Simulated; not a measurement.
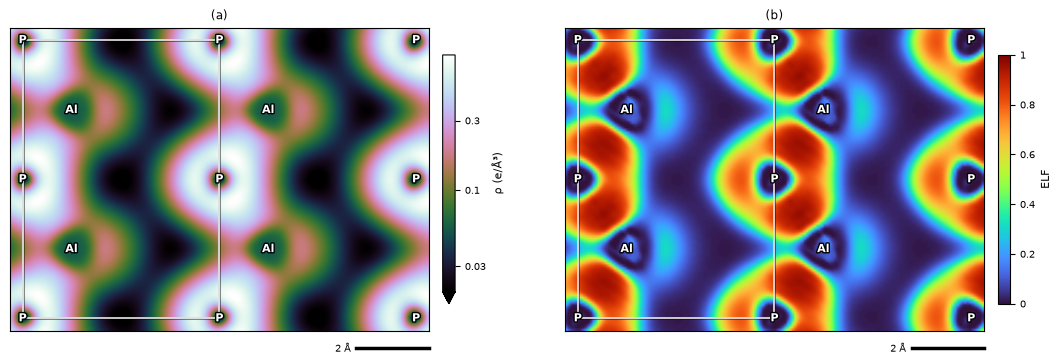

*AlP. (a) valence electron density; (b) electron localisation function on the (011) plane of the conventional cell.*

Space group F-43m.

Level of theory: Kohn-Sham DFT of a periodic cell, r2SCAN0, built-in PAW.

The density is the valence pseudo-density of a PAW calculation; it isn't the true density close to the nuclei.

**Interpret the plot.**

Atoms in the plane: P and Al.
Al–P (2.36 Å): ρ is about 0.54 e/Å³ halfway; the ELF peaks at about 0.95 between the atoms: a shared electron pair.
Between the atoms the lowest density in this plane is 0.02 e/Å³.

**Does the calculation make it a metal, or give it a gap?**

It is gapped, with a Kohn–Sham gap of 3.1 eV on the k-point mesh (the band edges may lie off the mesh, which would make the gap smaller).

Timing: the r2SCAN0 band structure behind this (2 atoms in its input) took 20 s of wall time on one NVIDIA H100 GPU, with 2 threads of AMD EPYC 7R13 (Zen 3). The host was shared with other jobs. The program was a development build.
